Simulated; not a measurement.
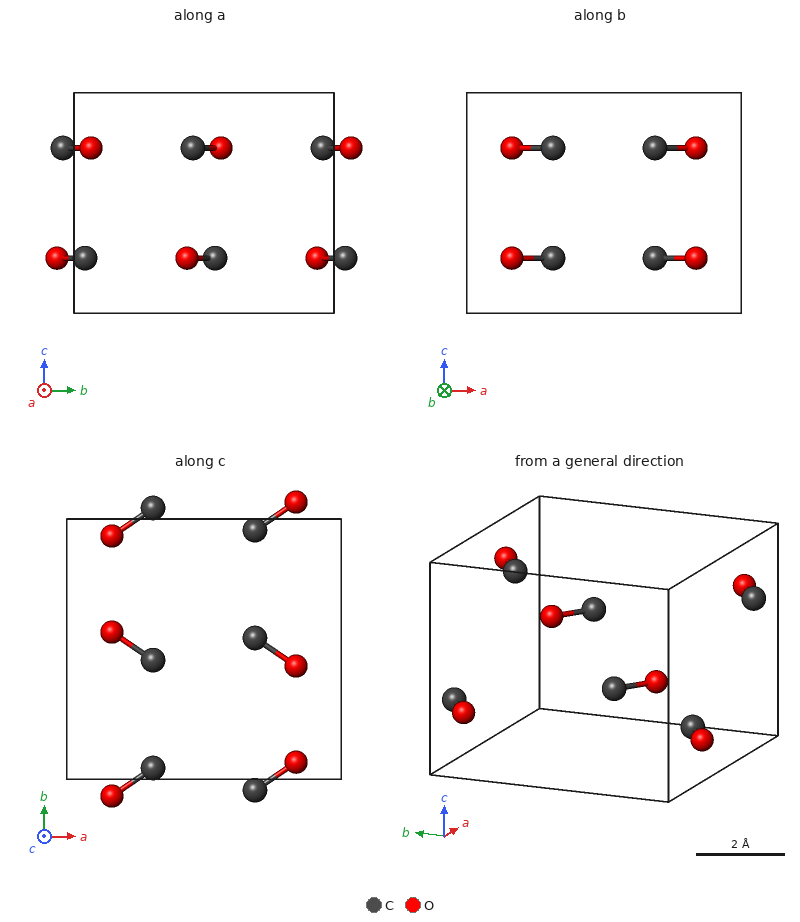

We look at a ball-and-stick model of the crystal along the a axis, along the b axis, along the c axis and from a general direction. Lines trace the edges of the conventional unit cell. Finite groups of bonded atoms are drawn whole.

Edges and angles: a = 6.266 Å, b = 5.931 Å, c = 5.023 Å, α = 90.00°, β = 90.00°, γ = 90.00°.

**What ratio of elements does the structure have?**

CO. The cell holds 4 C, 4 O, counting shared atoms by their share.

**State the space group and its number.**

Pbcm (No. 57), with C on 4d and O on 4d.

**Give the coordination environment of O.**

One C at about 1.1 Å.

**Which atoms are bonded to C?**

Each C has one O at about 1.1 Å.

**Describe the bonded network.**

The bonds build separate CO groups.

Starting structure: a structure as deposited in the Crystallography Open Database, with elements exchanged, so it need not be a known form of the compound. The geometry comes from a coarse first relaxation with DFT PBE, scalar-relativistic, plane waves, PAW.

The PBE cell relaxation behind this (8 atoms in its input) took 6.6 min on 2 threads of Arm Neoverse N1, with a peak memory of 0.5 GiB. Command: `dft run input.yaml --threads 2 --pin off --max-ram 5120MiB --backend cpu --events-out ev --progress --plain --runs-dir out`. The host was shared, so the time is rough. The program was a development build.
